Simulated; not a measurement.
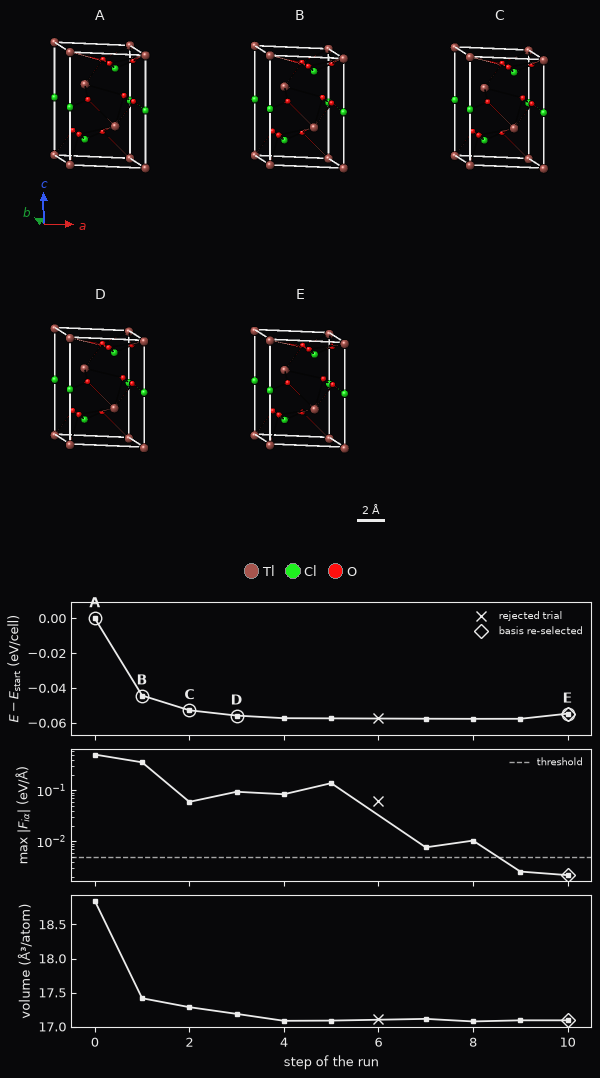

Frames of a relaxation of a crystal of TlClO$_{3}$ (set up in R3m), marked on the history of the run. Style: ball-and-stick. Shown: the conventional cell (3 times the calculation's cell), slightly off an axis. Lengths and directions refer to the drawn axes.

All numbers below come from an electronic-structure code, DFT r2SCAN, scalar-relativistic, plane waves, PAW.

Input
```yaml
crystal:
  lattice:
    - [3.0581877643, 1.765645529, 2.908599315]
    - [-3.0581877643, 1.765645529, 2.908599315]
    - [0.0, -3.5312910579, 2.908599315]
  atoms:
    - { symbol: Tl, position: [0.999344, 0.999344, 0.999344] }
    - { symbol: Cl, position: [0.511158, 0.511158, 0.511158] }
    - { symbol: O, position: [0.841042, 0.444228, 0.444228] }
    - { symbol: O, position: [0.444228, 0.444228, 0.841042] }
    - { symbol: O, position: [0.444228, 0.841042, 0.444228] }
basis:
  ecutwfc: 500
kpoints:
  mp_grid: { grid: [6, 6, 6] }
hamiltonian:
  xc: r2scan
scf:
  occupations: { method: gaussian, width: 0.02 }
output:
  forces: true
  stress: true
  eigenvalues: true
  write_density: true
  write_potential: true
  elf: true
  volumetric_format: npy
relax:
  adjacent_minimum: "off"
  f_tol: 0.005
  max_steps: 80
  cell: { stress_tol: 0.05 }
```

Run as
```bash
dft run input.yaml --threads 1 --pin off --max-ram 2560MiB --backend cpu --events-out ev --progress --plain --runs-dir out
```

> What happens along the run?

Tl1 moves most relative to the cell: 0.10 Å along −c. Largest moves by element: Tl 0.10 Å, O 0.04 Å, Cl 0.01 Å. The drawn cell changes as follows: a = b 6.116 → 6.048 Å (−1.1 %), c 8.726 → 8.093 Å (−7.3 %); the volume changes by −9.3 %. Some distances before and after: Tl1–O3 3.177 → 3.102 Å, Tl1–O3 (another image) 3.011 → 2.983 Å, Cl2–O3 1.513 → 1.498 Å. The space group stays R3m (No. 160). The energy falls by 54.7 meV per cell of the calculation in 8 accepted moves (10 points after the start). Largest force component: 0.51 eV/Å at the start, 0.0022 eV/Å at the end. Pressure: −2.83 GPa at the start and 0.02 GPa at the end. The line search rejected the trial step at point 6 of the run, counted from 0. The SCF was repeated once at an unchanged geometry on a basis and grid sized afresh for the cell, which shifted the energy by 3.0 meV per cell of the calculation at most. Energy changes below include the shifts from bases selected anew. From step 0 to 1: O atoms move most (0.03 Å), volume −7.6 %, energy −44.3 meV per cell of the calculation. From step 1 to 2: Tl1 moves most (0.03 Å), volume −0.8 %, energy −8.5 meV per cell of the calculation. From step 2 to 3: Tl1 moves most (0.03 Å), volume −0.6 %, energy −3.1 meV per cell of the calculation. From step 3 to 10: Tl1 moves most (0.03 Å), volume −0.6 %, energy +1.1 meV per cell of the calculation.

| step | E − E(0), meV/atom | largest force component, eV/Å | pressure, GPa | volume, Å³/atom | note |
| --- | --- | --- | --- | --- | --- |
| 0 | 0.00 | 0.5087 | -2.83 | 18.847 |  |
| 1 | -8.85 | 0.3581 | -0.93 | 17.417 |  |
| 2 | -10.55 | 0.0598 | -0.07 | 17.286 |  |
| 3 | -11.16 | 0.0944 | 0.25 | 17.188 |  |
| 4 | -11.45 | 0.0844 | 0.26 | 17.086 |  |
| 5 | -11.47 | 0.1393 | -0.05 | 17.089 |  |
| 6 | -11.44 | 0.0628 | -0.05 | 17.108 | rejected |
| 7 | -11.51 | 0.0076 | -0.05 | 17.114 |  |
| 8 | -11.53 | 0.0104 | 0.04 | 17.077 |  |
| 9 | -11.52 | 0.0026 | 0.00 | 17.093 |  |
| 10 | -10.93 | 0.0022 | 0.02 | 17.093 | same geometry, new basis |

The r2SCAN cell relaxation behind this (5 atoms in its input) took 7.2 min (wall time) on one thread of Arm Neoverse N1, with a peak memory of 0.68 GiB. The host was shared, and the program was a development build.
